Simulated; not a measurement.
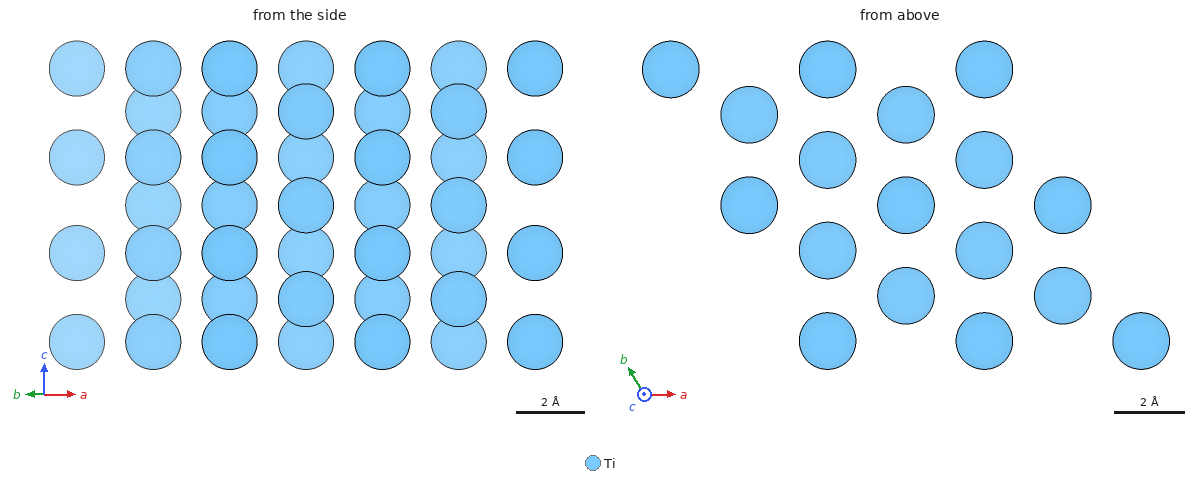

A spheres-only picture of a periodic slab, seen from the side and from above. The surface normal points up in side views; the vacuum is left out. 2×2 cells are drawn in the plane, with atoms at the edges repeated.

The cell holds 10 Ti. The slab was cut from bulk Ti (P6/mmm).

> What height do the atoms span?

About 8 Å from the lowest to the highest atom.

> How are the atomic planes stacked?

Seven planes: Ti / Ti / Ti / Ti / Ti / Ti / Ti.

> Which (hkl) is this?

(0 0 1).

Computed with an electronic-structure code, DFT PBEsol, scalar-relativistic, plane waves, PAW. Settings: wavefunction cutoff 420 eV, the zone sampled with 9×9×1 points, Gaussian smearing of 0.1 eV, no spin polarisation.

> Work functions?

3.40 eV on both faces.

The cell started as a structure based on an entry of the Materials Project, from which, or from its relaxed cell, a slab was cut. The atoms were relaxed in a fixed cell with DFT PBEsol, scalar-relativistic, plane waves, PAW.

Run time: the PBEsol relaxation behind this (10 atoms in its input) took 2.4 min (wall time) on one thread (processor not recorded). Command: `dft run input.yaml --threads 1 --pin off --max-ram 3072MiB --backend cpu --events-out ev --progress --plain --runs-dir out`. The program was a development build.
